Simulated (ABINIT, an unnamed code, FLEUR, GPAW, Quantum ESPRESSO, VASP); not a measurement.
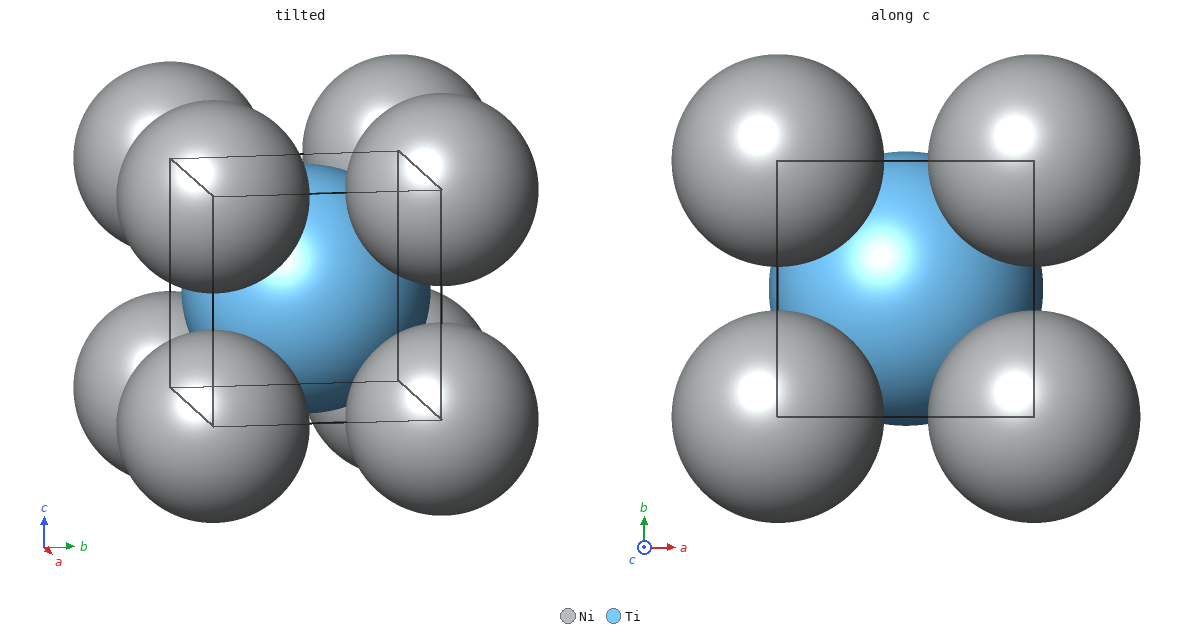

TiNi, caesium chloride (CsCl, B2) type, space group Pm-3m (No. 221), a = 2.988 Å, b = 2.988 Å, c = 2.988 Å, α = 90.00°, β = 90.00°, γ = 90.00° (13.34 Å³/atom). A space-filling rendering, viewed slightly off an axis and along the c axis. Lines trace the edges of the conventional unit cell. The cell is a structure listed in the Materials Project. It needn't be the stable form of this composition.

The cell was scaled uniformly, at fixed shape and fractional positions, in seven programs or potential sets. Alike in all runs: functional PBE; k mesh 9 × 9 × 9 on the run's cell of 2 atoms; occupations fermi-dirac, width 0.05 eV; no spin-orbit coupling.

Energies from unnamed-code LAPW (all-electron):

| volume (Å³/atom) | E − E(lowest point) (meV/atom) |
| --- | --- |
| 12.539 | 51.23 |
| 12.806 | 28.36 |
| 13.073 | 12.65 |
| 13.340 | 3.41 |
| 13.606 | 0.00 |
| 13.873 | 1.85 |
| 14.140 | 8.45 |

### What equilibrium volume and bulk modulus do these points give?

V0 = 13.64 Å³/atom (a0 = 3.010 Å), B0 = 159 GPa and B0′ = 4.2. V0 lies 2.3 % above the volume of the cell as given.

The same fit in all programs:

| program | V0 (Å³/atom) | a0 (Å) | B0 (GPa) | B0′ |
| --- | --- | --- | --- | --- |
| unnamed-code LAPW (all-electron) | 13.64 | 3.010 | 159 | 4.2 |
| unnamed code (unnamed-code PAW soft_1) | 13.65 | 3.011 | 159 | 4.2 |
| VASP (PBE potentials, release 64 Ni, Ti_sv) | 13.64 | 3.010 | 157 | 4.2 |
| ABINIT (JTH PAW PBE v2.0) | ? | ? | ? | ? |
| Quantum ESPRESSO (SSSP 1.3 efficiency) | 13.65 | 3.011 | 159 | 4.2 |
| GPAW (PAW data 1.2.1) | 13.71 | 3.015 | 161 | 4.3 |
| FLEUR (all-electron) | 13.64 | 3.010 | 160 | 4.2 |

### Estimate the row of ABINIT (JTH PAW PBE v2.0).

V0 = 13.69 Å³/atom, a0 = 3.014 Å, B0 = 158 GPa and B0′ = 4.3. The other rows span 13.64 to 13.71 Å³/atom and 157 to 161 GPa.

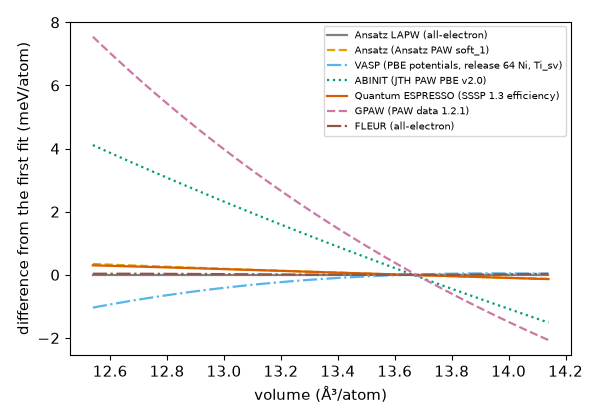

Each fitted curve, counted from its own minimum, less that of unnamed-code LAPW (all-electron). With one functional throughout, the spread comes from potentials, basis sets and numerical settings; B0′ is uncertain by a few tenths over so narrow a range. Each run keeps the magnetic state that it reached from a ferromagnetic start.

Wall times with 2 atoms in the input, where recorded: PBE equation of state in the unnamed code (2 runs), 24 s to 2.2 min each on 1 to 2 threads. Each time covers all that its run computed. The hosts were shared, and the unnamed code was a development build. Quantum ESPRESSO was version 7.5.
